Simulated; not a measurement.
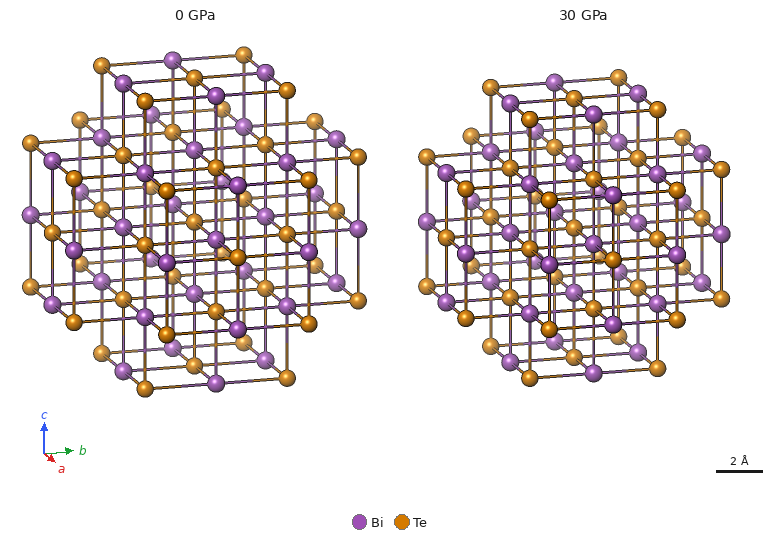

A crystal of BiTe (set up in Fm-3m), relaxed (cell and atoms) at several target pressures. The picture shows the first and the last member. Style: ball-and-stick. Shown: the conventional cell (4 times the calculation's cell), slightly off an axis. Lengths and directions refer to the drawn axes.

Computed with an electronic-structure code: PBE, built-in PAW. Set-up: plane-wave cutoff 420 eV; k-point mesh 7 × 7 × 7; occupations fermi-dirac; smearing width 0.05 eV; no spin polarisation; cell and atoms relaxed; force threshold 0.01 eV/Å.

```tsv
pressure (GPa)	volume (Å³/atom)	a (Å)
0	34.513	6.512
2	33.182	6.427
5	31.599	6.323
10	?	?
20	26.937	5.995
30	25.148	5.860
```

One row is withheld. What does the calculation give there?

Answer. Murnaghan's form V = V₀(1 + B′P/B₀)^(−1/B′), with V₀ = 34.513 Å³ from the row at zero pressure, fits the other rows with B₀ = 47.3 GPa and B′ = 3.99 (largest miss 0.010 Å³). At 10 GPa it gives 34.513 × (1 + 3.99 × 10/47.3)^(−1/3.99) = 29.608 Å³ per atom. The calculation gives 29.608 Å³/atom (a = 6.187 Å). The estimate is right to the digits shown. From the first member to the last: Bi–Te 3.256 → 2.930 Å.

The whole series:

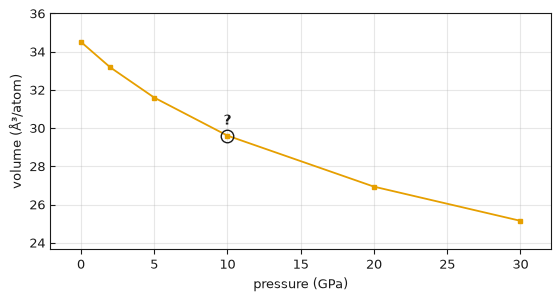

Run times: 6 timed runs behind this (PBE cell relaxation; inputs of 2 atoms) needed 3.2 to 4.9 s of wall time each (median 4 s), on 2 threads of Arm Neoverse V2. Launch command: `dft run input.yaml --threads 2 --pin off --max-ram 5632MiB --backend cpu --events-out ev --progress --plain --runs-dir out`. The hosts were shared with other jobs. The program was a development build.
